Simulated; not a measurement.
System: InGaP2, space group R3m (No. 160), 4 atoms in the primitive cell, relaxed with r2SCAN; a = 4.015 Å, c = 19.755 Å (hexagonal axes). Starting point: r2SCAN, built-in PAW set, no spin polarisation, no spin-orbit coupling, 4×4×4 k mesh, 500 eV cutoff, fixed occupations. Many-body step: G0W0 with empty bands 149, screening cutoff 80 eV and frequency treatment contour deformation.

In r2SCAN the smallest gap over these k points is 1.08 eV, with direct gaps of 1.08 eV at Γ, 1.95 eV at Z and 2.65 eV at F.

**What does G0W0 give?**

Over the k points that were corrected, the smallest gap goes from 1.08 eV in r2SCAN (direct at Γ) to 1.57 eV in G0W0 (direct at Γ), a change of +0.49 eV (+45 %). Counted from the valence top, the lowest empty level moves by +0.49 eV at Γ, +0.52 eV at Z and +0.38 eV at F; over the 6 points that were corrected the shifts run from +0.33 to +0.52 eV: a spread of 0.19 eV on a mean of 0.45 eV, so one scissor shift doesn't describe this level. Only two empty levels a point were corrected, so a higher one could drop under them. Down to 2.2 eV under the top, the filled levels drop by about 0.03 eV more for each eV of depth, so the valence band is stretched by about 3 %.

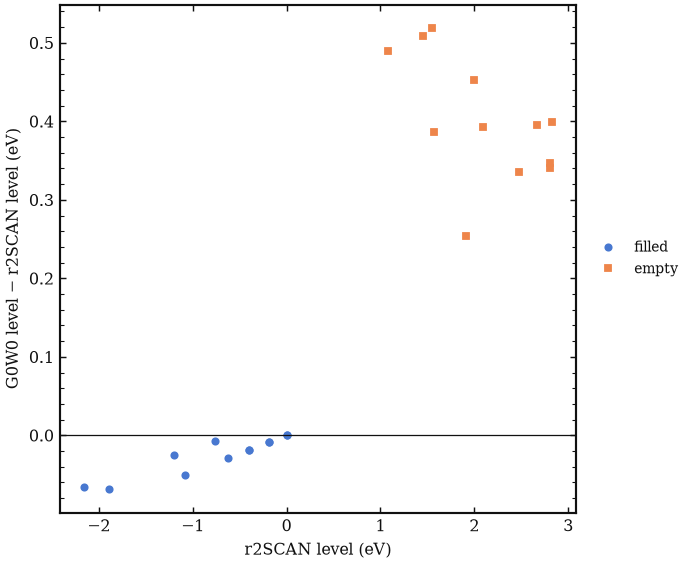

Change of each level from r2SCAN to G0W0 against its r2SCAN energy, both sets counted from their own valence top.

```csv
k point,r2SCAN direct gap (eV),G0W0 direct gap (eV)
Γ,1.08,1.57
Z,1.95,2.48
F,2.65,3.08
```

The k mesh is coarse (spacing up to 0.46 Å⁻¹), so the values aren't converged. The filled d shell of Ga and In makes such GW gaps lie low. Spin-orbit coupling is left out, which matters for In. The PAW data sets were made with another functional. The cell comes from a database of computed structures, and whether it is the stable form of this composition wasn't checked. Bands, cutoffs and mesh are finite, so these values aren't at the basis limit.

Run time: the run behind this (4 atoms in its input) took 2.3 min of wall time on 2 threads of Arm Neoverse V1, with a peak memory of 1 GiB. Command: `dft run input.yaml --threads 2 --pin off --max-ram 3686MiB --backend cpu --events-out ev --progress --plain --runs-dir out`. The host was shared, and the program was a development build.
